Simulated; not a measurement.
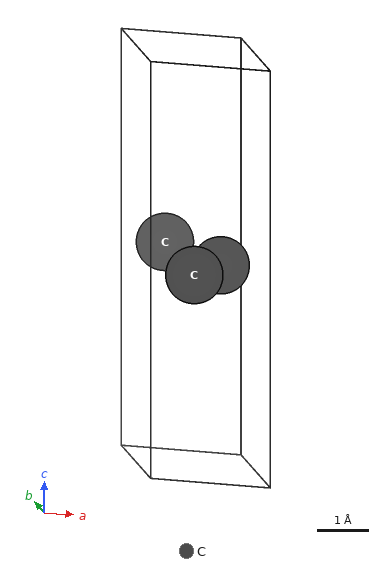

Structure drawing (spheres-only), viewed from the side at a slight tilt. The edges of the simulation cell are marked.

C, a = 2.46 Å, b = 2.46 Å, c = 8.52 Å, α = 90.00°, β = 90.00°, γ = 120.00°.

Electronic-structure method: unnamed code, DFT PBE+D3(BJ), scalar-relativistic, plane waves, PAW. Parameters: a kinetic-energy cutoff of 420 eV, a 30×30×8 mesh of k-points, Gaussian smearing of 0.15 eV, no spin polarisation.

### Does it come out as a metal, or with a gap?

A semiconductor at this level, with a gap of 2.06 eV on the k-mesh (the true edges may lie between mesh points, so the gap can be somewhat smaller).

Origin of the cell: a structure listed in the Materials Project. The cell was then strained or its atoms displaced on purpose. It was run through an electronic-structure code as a DFT input.

At this level of theory the cell isn't at rest (compressed, at 102 GPa and force components up to 90.8 eV/Å), so its distances can differ from those at equilibrium, the more so the softer the solid.

Time and hardware: the PBE+D3(BJ) single point behind this (2 atoms in its input) took 2.2 min of wall time on one thread of Intel Xeon at 2.5 GHz (Skylake/Cascade Lake), with a peak memory of 1.1 GiB. The host was shared, so the time is rough. The program was a development build.
